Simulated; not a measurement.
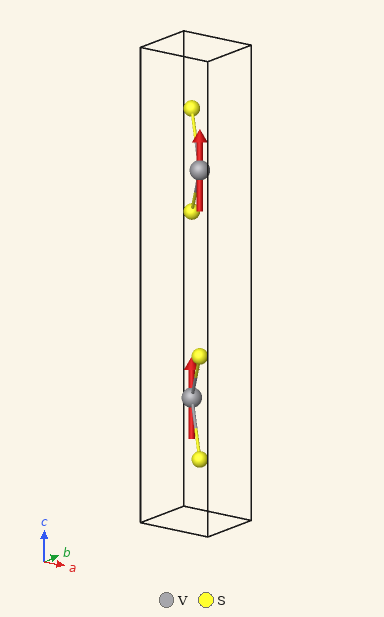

This ball-and-stick model is shown slightly off an axis. The simulation cell is drawn as a box. Arrows are the site magnetic moments above 0.25 μB (those induced on non-metal atoms are left out); longer means larger, and red and blue are up and down (without spin-orbit coupling the axis itself is arbitrary).

This is the state reached for VS2. Calculation details: DFT PBE, scalar-relativistic, plane waves, PAW; E_cut = 420 eV, k-grid 12×12×4, Gaussian smearing of 0.1 eV, collinear spins.

### Read the magnetic state from the picture.

Ferromagnetic (within this cell). Site moments: 2 V +0.8 μB. The net spin moment of the whole cell is 1.8 μB, including what lies between the atoms and on sites without an arrow.

The model was built from a structure listed in the Materials Project. Earlier steps of the study may have refined or changed the cell and positions. An electronic-structure calculation with the program was run on it.

A run of the calculation behind this (6 atoms in its input, 3 SCF iterations) needed 1.7 min (wall time) on one thread of Intel Xeon Platinum 8488C (Sapphire Rapids), with a peak memory of 0.79 GiB. The host was shared with other jobs. The program was a development build.
